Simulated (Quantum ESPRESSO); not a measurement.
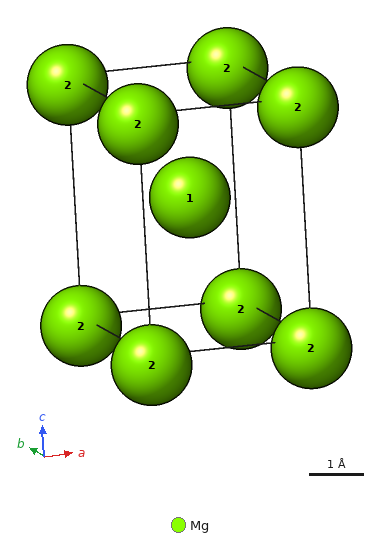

Figure 1. The starting structure (spheres-only view of the cell of the calculation, seen slightly off an axis; atoms are numbered from 1 in the order of the input). An atom can appear more than once, as a periodic image.

## Geometry relaxation, with input and output: Mg (part 1 of 3)

The run: geometry relaxation of Mg (P-1, 2 atoms in the cell). Method and program: Kohn-Sham DFT of a periodic cell, BLYP with D3, PseudoDojo 0.5 SR PBE stringent, no spin polarisation (Quantum ESPRESSO 7.5).

The structure derives from a Materials Project entry.

Input
```
&CONTROL
  calculation = 'relax'
  prefix = 'pwscf'
  outdir = './tmp'
  pseudo_dir = './pseudo'
  tprnfor = .true.
  disk_io = 'low'
  nstep = 40
  forc_conv_thr = 0.0004
  etot_conv_thr = 1d-05
/
&SYSTEM
  ibrav = 0
  nat = 2
  ntyp = 1
  ecutwfc = 84
  nbnd = 16
  input_dft = 'blyp'
  occupations = 'smearing'
  smearing = 'fd'
  degauss = 0.00367493
  vdw_corr = 'grimme-d3'
  dftd3_version = 3
/
&ELECTRONS
  conv_thr = 4d-10
  electron_maxstep = 120
  mixing_beta = 0.5
  mixing_mode = 'TF'
/
&IONS
  ion_dynamics = 'bfgs'
/
ATOMIC_SPECIES
Mg    24.3050 Mg.upf
CELL_PARAMETERS angstrom
  -0.0017796100   -2.3254847600   -2.3262404800
   0.2291853500    2.3420660100   -2.3428217300
   4.5705360700    0.2309649600   -0.2274057400
ATOMIC_POSITIONS crystal
Mg     0.5011166000    0.4924590000    0.5406631900
Mg     0.9988834000    0.0075410000    0.9593368100
K_POINTS automatic
4 4 3 0 0 0
```

Machine: 1 thread of AMD EPYC (Zen 3), 16 GiB of memory available, shared host.

Run as:
```bash
OMP_NUM_THREADS=1 pw.x -in pw.in > pw.out
```

Output
```
This program is part of the open-source Quantum ESPRESSO suite
     for quantum simulation of materials; please cite
         "P. Giannozzi et al., J. Phys.:Condens. Matter 21 395502 (2009);
         "P. Giannozzi et al., J. Phys.:Condens. Matter 29 465901 (2017);
         "P. Giannozzi et al., J. Chem. Phys. 152 154105 (2020);
          URL
     in publications or presentations arising from this work. More details at

     IMPORTANT: XC functional enforced from input :
     Exchange-correlation= BLYP
                           (   1   3   1   3   0   0   0)
     Any further DFT definition will be discarded
     Please, verify this is what you really want

     Message from routine setup:
     using ibrav=0 with symmetry is DISCOURAGED, use correct ibrav instead

     G-vector sticks info
     --------------------
     sticks:   dense  smooth     PW     G-vecs:    dense   smooth      PW
     Sum        1045    1045    301                34799    34799    5549

     Using Slab Decomposition

     bravais-lattice index     =            0
     lattice parameter (alat)  =       6.2158  a.u.
     unit-cell volume          =     334.4344 (a.u.)^3
     number of atoms/cell      =            2
     number of atomic types    =            1
     number of electrons       =        20.00
     number of Kohn-Sham states=           16
     kinetic-energy cutoff     =      84.0000  Ry
     charge density cutoff     =     336.0000  Ry
     scf convergence threshold =      4.0E-10
     mixing beta               =       0.5000
     number of iterations used =            8  TF        mixing
     energy convergence thresh.=      1.0E-05
     force convergence thresh. =      4.0E-04
     Exchange-correlation= BLYP
                           (   1   3   1   3   0   0   0)
     nstep                     =           40

     celldm(1)=   6.215814  celldm(2)=   0.000000  celldm(3)=   0.000000
     celldm(4)=   0.000000  celldm(5)=   0.000000  celldm(6)=   0.000000

     crystal axes: (cart. coord. in units of alat)
               a(1) = (  -0.000541  -0.706992  -0.707222 )
               a(2) = (   0.069677   0.712033  -0.712263 )
               a(3) = (   1.389530   0.070218  -0.069136 )

     reciprocal axes: (cart. coord. in units 2 pi/alat)
               b(1) = (  0.000565 -0.707249 -0.706965 )
               b(2) = ( -0.070760  0.705705 -0.705421 )
               b(3) = (  0.723216 -0.035662  0.035097 )

     PseudoPot. # 1 for Mg read from file:
     Mg.upf
     Pseudo is Norm-conserving, Zval = 10.0
     Generated using ONCVPSP code by D. R. Hamann
     Using radial grid of 1510 points,  4 beta functions with:
                l(1) =   0
                l(2) =   0
                l(3) =   1
                l(4) =   1

     atomic species   valence    mass     pseudopotential
     Mg               10.00    24.30500     Mg( 1.00)

      2 Sym. Ops., with inversion, found ( 1 have fractional translation)

   Cartesian axes

     site n.     atom                  positions (alat units)
         1        Mg     tau(   1) = (   0.7853097   0.0343258  -0.7425397  )
         2        Mg     tau(   2) = (   1.3330125  -0.6334704  -0.7781274  )

     --------------------------------------------
     DFT-D3 Dispersion Correction (3-body terms):
     --------------------------------------------
       Reference C6 values for interpolation:

         atom   Coordination number   C6
         Mg         0.000          1366.75
         Mg         0.963           902.54
         Mg         1.950           351.12

       Values used:

         atom   Coordination number  R0_AB[au]  C6      C8
         Mg         6.696            3.292    351.12  31436.69
         Mg         6.696            3.292    351.12  31436.69

         Molecular C6 ( Ry / a.u.^6 ) =      1404.49

     number of k points=    26  Fermi-Dirac smearing, width (Ry)=  0.0037
                       cart. coord. in units 2pi/alat
        k(    1) = (   0.0000000   0.0000000   0.0000000), wk =   0.0416667
        k(    2) = (   0.2410720  -0.0118874   0.0116991), wk =   0.0833333
        k(    3) = (  -0.0176899   0.1764262  -0.1763554), wk =   0.0833333
        k(    4) = (   0.2233821   0.1645388  -0.1646562), wk =   0.0833333
        k(    5) = (  -0.2587620   0.1883136  -0.1880545), wk =   0.0833333
        k(    6) = (   0.0353799  -0.3528524   0.3527107), wk =   0.0416667
        k(    7) = (   0.2764519  -0.3647399   0.3644099), wk =   0.0833333
        k(    8) = (   0.0001412  -0.1768122  -0.1767414), wk =   0.0833333
        k(    9) = (   0.2412132  -0.1886996  -0.1650422), wk =   0.0833333
        k(   10) = (  -0.2409308  -0.1649248  -0.1884405), wk =   0.0833333
        k(   11) = (  -0.0175487  -0.0003860  -0.3530967), wk =   0.0833333
        k(   12) = (   0.2235233  -0.0122734  -0.3413976), wk =   0.0833333
        k(   13) = (  -0.2586207   0.0115014  -0.3647959), wk =   0.0833333
        k(   14) = (   0.0355211  -0.5296646   0.1759694), wk =   0.0833333
        k(   15) = (   0.2765931  -0.5415521   0.1876685), wk =   0.0833333
        k(   16) = (  -0.2055509  -0.5177772   0.1642702), wk =   0.0833333
        k(   17) = (   0.0178312  -0.3532384  -0.0003860), wk =   0.0833333
        k(   18) = (   0.2589032  -0.3651259   0.0113132), wk =   0.0833333
        k(   19) = (  -0.2232409  -0.3413510  -0.0120851), wk =   0.0833333
        k(   20) = (  -0.0002824   0.3536244   0.3534827), wk =   0.0416667
        k(   21) = (   0.2407896   0.3417370   0.3651819), wk =   0.0833333
        k(   22) = (  -0.0179724   0.5300506   0.1771274), wk =   0.0833333
        k(   23) = (   0.2230997   0.5181632   0.1888265), wk =   0.0833333
        k(   24) = (  -0.2590444   0.5419381   0.1654282), wk =   0.0833333
        k(   25) = (   0.0350974   0.0007720   0.7061934), wk =   0.0416667
        k(   26) = (   0.2761695  -0.0111154   0.7178926), wk =   0.0833333

     Dense  grid:    34799 G-vectors     FFT dimensions: (  40,  40,  54)

     Initial potential from superposition of free atoms

     starting charge      19.9984, renormalised to      20.0000
     Starting wfcs are   10 randomized atomic wfcs +    6 random wfcs

     Self-consistent Calculation

     iteration #  1     ecut=    84.00 Ry     beta= 0.50
     Davidson diagonalization with overlap
     ethr =  1.00E-02,  avg # of iterations =  6.6

     Threshold (ethr) on eigenvalues was too large:
     Diagonalizing with lowered threshold

     Davidson diagonalization with overlap
     ethr =  4.57E-05,  avg # of iterations =  3.3

     total energy              =    -237.43693319 Ry
     estimated scf accuracy    <       0.00909250 Ry

     iteration #  2     ecut=    84.00 Ry     beta= 0.50
     Davidson diagonalization with overlap
     ethr =  4.55E-05,  avg # of iterations =  1.0

     total energy              =    -237.43648842 Ry
     estimated scf accuracy    <       0.00459508 Ry

     iteration #  3     ecut=    84.00 Ry     beta= 0.50
     Davidson diagonalization with overlap
     ethr =  2.30E-05,  avg # of iterations =  2.0

     total energy              =    -237.43715520 Ry
     estimated scf accuracy    <       0.00005606 Ry

     iteration #  4     ecut=    84.00 Ry     beta= 0.50
     Davidson diagonalization with overlap
     ethr =  2.80E-07,  avg # of iterations =  2.8

     total energy              =    -237.43716765 Ry
     estimated scf accuracy    <       0.00001028 Ry

     iteration #  5     ecut=    84.00 Ry     beta= 0.50
     Davidson diagonalization with overlap
     ethr =  5.14E-08,  avg # of iterations =  2.0

     total energy              =    -237.43716955 Ry
     estimated scf accuracy    <       0.00000206 Ry

     iteration #  6     ecut=    84.00 Ry     beta= 0.50
     Davidson diagonalization with overlap
     ethr =  1.03E-08,  avg # of iterations =  2.0

     total energy              =    -237.43716994 Ry
     estimated scf accuracy    <       0.00000018 Ry

     iteration #  7     ecut=    84.00 Ry     beta= 0.50
     Davidson diagonalization with overlap
     ethr =  9.17E-10,  avg # of iterations =  2.0

     total energy              =    -237.43717000 Ry
     estimated scf accuracy    <       0.00000006 Ry

     iteration #  8     ecut=    84.00 Ry     beta= 0.50
     Davidson diagonalization with overlap
     ethr =  3.04E-10,  avg # of iterations =  2.0

     total energy              =    -237.43717001 Ry
     estimated scf accuracy    <          6.5E-09 Ry

     iteration #  9     ecut=    84.00 Ry     beta= 0.50
     Davidson diagonalization with overlap
     ethr =  3.26E-11,  avg # of iterations =  2.0

     End of self-consistent calculation

          k = 0.0000 0.0000 0.0000 (  4337 PWs)   bands (ev):

   -70.8650 -70.8588 -37.7659 -37.7402 -37.7399 -37.7398 -37.7200 -37.7183
    -1.2264   5.5856   6.4003  11.1817  11.6548  11.7048  14.2379  15.7284

          k = 0.2411-0.0119 0.0117 (  4331 PWs)   bands (ev):

   -70.8646 -70.8591 -37.7616 -37.7421 -37.7393 -37.7386 -37.7214 -37.7212
    -0.4730   2.1530  11.0746  11.5679  12.2533  12.3438  13.6451  14.7000

          k =-0.0177 0.1764-0.1764 (  4344 PWs)   bands (ev):

   -70.8641 -70.8591 -37.7630 -37.7492 -37.7385 -37.7376 -37.7230 -37.7215
    -0.3592   5.9304   6.3585   7.6937  11.2802  12.3904  13.5072  15.1971

          k = 0.2234 0.1645-0.1647 (  4334 PWs)   bands (ev):

   -70.8642 -70.8591 -37.7646 -37.7509 -37.7379 -37.7376 -37.7215 -37.7206
     0.1757   3.4128   7.3964   8.5419  11.2504  12.8319  13.9975  15.7962

          k =-0.2588 0.1883-0.1881 (  4337 PWs)   bands (ev):

   -70.8638 -70.8594 -37.7600 -37.7518 -37.7371 -37.7365 -37.7249 -37.7226
     0.5809   2.5772   6.4113  10.7502  12.8555  13.1229  14.5874  15.1253

          k = 0.0354-0.3529 0.3527 (  4366 PWs)   bands (ev):

   -70.8631 -70.8596 -37.7596 -37.7555 -37.7406 -37.7346 -37.7274 -37.7237
     2.1182   2.2701   7.6334   8.1369  10.5323  10.7963  14.4390  14.7875

          k = 0.2765-0.3647 0.3644 (  4343 PWs)   bands (ev):

   -70.8633 -70.8594 -37.7641 -37.7573 -37.7388 -37.7354 -37.7231 -37.7229
     2.4778   3.2767   4.7178   6.3726  12.7335  14.8000  15.5301  15.8124

          k = 0.0001-0.1768-0.1767 (  4362 PWs)   bands (ev):

   -70.8638 -70.8594 -37.7626 -37.7492 -37.7385 -37.7378 -37.7256 -37.7200
    -0.3574   6.2631   6.3697   7.3307  12.4303  12.6500  13.5910  13.6239

          k = 0.2412-0.1887-0.1650 (  4350 PWs)   bands (ev):

   -70.8635 -70.8596 -37.7614 -37.7519 -37.7381 -37.7372 -37.7250 -37.7203
     0.3902   2.9901   6.9995   9.5329  11.8934  12.8212  13.9988  15.0424

          k =-0.2409-0.1649-0.1884 (  4352 PWs)   bands (ev):

   -70.8635 -70.8596 -37.7617 -37.7517 -37.7383 -37.7371 -37.7251 -37.7202
     0.3869   2.9968   7.0085   9.5156  11.8834  12.8179  13.9962  15.0333

          k =-0.0175-0.0004-0.3531 (  4361 PWs)   bands (ev):

   -70.8631 -70.8595 -37.7609 -37.7480 -37.7469 -37.7389 -37.7265 -37.7211
     0.5009   6.5211   6.9681   7.5658   8.7225  11.9570  13.1443  13.7056

          k = 0.2235-0.0123-0.3414 (  4343 PWs)   bands (ev):

   -70.8631 -70.8595 -37.7613 -37.7498 -37.7460 -37.7379 -37.7260 -37.7215
     1.0334   4.2343   7.3347   8.5778   9.3989  10.8696  12.1903  14.7744

          k =-0.2586 0.0115-0.3648 (  4344 PWs)   bands (ev):

   -70.8629 -70.8597 -37.7599 -37.7515 -37.7463 -37.7378 -37.7250 -37.7220
     1.4288   3.4200   6.9982   8.3679   9.8770  11.7867  13.6376  14.0171

          k = 0.0355-0.5297 0.1760 (  4362 PWs)   bands (ev):

   -70.8623 -70.8598 -37.7589 -37.7531 -37.7470 -37.7430 -37.7258 -37.7231
     2.9513   3.1029   8.4242   8.8869   9.4972   9.8587  11.3150  11.7365

          k = 0.2766-0.5416 0.1877 (  4346 PWs)   bands (ev):

   -70.8625 -70.8596 -37.7608 -37.7544 -37.7446 -37.7416 -37.7272 -37.7225
     3.3141   4.0895   5.5374   7.1479  10.0137  10.6999  12.0100  13.4656

          k =-0.2056-0.5178 0.1643 (  4349 PWs)   bands (ev):

   -70.8625 -70.8596 -37.7606 -37.7544 -37.7448 -37.7417 -37.7271 -37.7225
     3.3136   4.0849   5.5399   7.1555  10.0175  10.7136  12.0026  13.4554

          k = 0.0178-0.3532-0.0004 (  4358 PWs)   bands (ev):

   -70.8631 -70.8595 -37.7607 -37.7483 -37.7467 -37.7391 -37.7264 -37.7211
     0.5024   6.5192   6.9587   7.5631   8.7305  11.9645  13.1588  13.7192

          k = 0.2589-0.3651 0.0113 (  4347 PWs)   bands (ev):

   -70.8629 -70.8597 -37.7599 -37.7517 -37.7460 -37.7379 -37.7250 -37.7220
     1.4331   3.4152   6.9944   8.3611   9.8865  11.7776  13.6322  14.0407

          k =-0.2232-0.3414-0.0121 (  4341 PWs)   bands (ev):

   -70.8631 -70.8595 -37.7615 -37.7498 -37.7456 -37.7382 -37.7259 -37.7215
     1.0314   4.2422   7.3353   8.5868   9.3890  10.8506  12.1730  14.7883

          k =-0.0003 0.3536 0.3535 (  4368 PWs)   bands (ev):

   -70.8614 -70.8612 -37.7580 -37.7572 -37.7381 -37.7379 -37.7262 -37.7260
     2.1948   2.2059   8.6948   8.7014   9.8193   9.8246  14.6920  14.7077

          k = 0.2408 0.3417 0.3652 (  4347 PWs)   bands (ev):

   -70.8613 -70.8612 -37.7613 -37.7606 -37.7373 -37.7371 -37.7238 -37.7236
     2.9173   2.9301   5.4838   5.4994  14.1219  14.1425  15.1088  15.1127

          k =-0.0180 0.5301 0.1771 (  4346 PWs)   bands (ev):
```

Timing: the BLYP+D3 relaxation behind this (2 atoms in its input) took 2.5 min of wall time on one thread of AMD EPYC 7R43 (Zen 3). The machine was shared with other jobs.
